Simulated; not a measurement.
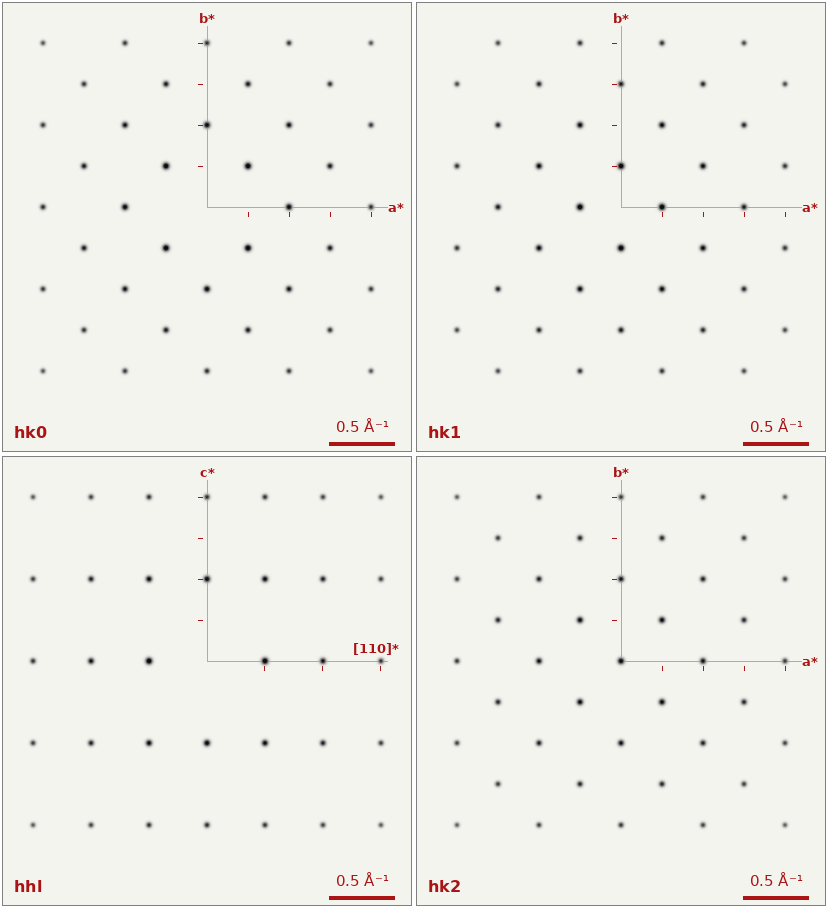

Four undistorted layers of reciprocal space, calculated for a single crystal (X-rays, kinematic |F|², B = 0.5 Å²). Tick marks count the reciprocal lattice steps of the conventional cell along each axis.

Q: Read the reciprocal cell and give the direct cell.

A: a* = 0.317, b* = 0.317, c* = 0.317 Å⁻¹; the cell is cubic with a = 3.15 Å.

Q: List the systematic absences.

A: Reflections are present only under these conditions. hkl: h + k + l = 2n; hk0: h + k = 2n; hhl: l = 2n; h00: h = 2n. The lattice is body-centred (I).

Q: Which space groups fit?

A: The intensities have Laue symmetry m-3m (the hk0 layer shows 4mm, hk1 shows 4mm). With these conditions the candidates are I432 (No. 211), I-43m (No. 217), Im-3m (No. 229). Diffraction geometry alone does not choose among them; the structure has Im-3m. The compound is Mo. Structure: the geometry relaxed with DFT, PAW plane waves, r2scan.

Run time: the run behind this took 11 s of wall time on 2 threads of Arm Neoverse V2. Command: `dft run input.yaml --threads 2 --pin off --max-ram 3584MiB --backend cpu --events-out ev --progress --plain --runs-dir out`. The host was shared, and the program was a development build.
